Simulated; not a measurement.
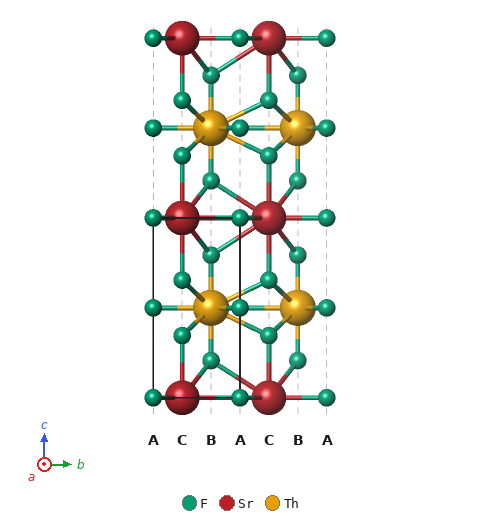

Projection along an edge of the hexagonal mesh, stacking direction c upwards. The dashed lines mark the three columns A (0, 0), B (1/3, 2/3) and C (2/3, 1/3). The sequence starts with the first layer at or above the cell's origin.

System SrThF₆; source of the atomic positions: the end point of a relaxation at fixed volume with the program, DFT PBE, scalar-relativistic, plane waves, PAW.

Q: Read off the stacking sequence over one period.

A: F(A)+Sr(C) – F(B) – F(C) – F(A)+Th(B) – F(C) – F(B) (six layers in 7.52 Å).

Timing: the PBE fixed-volume relaxation behind this (8 atoms in its input) took 6.4 s on 8 threads of Arm Neoverse N1. The host was shared, so the time is rough. The program was a development build.
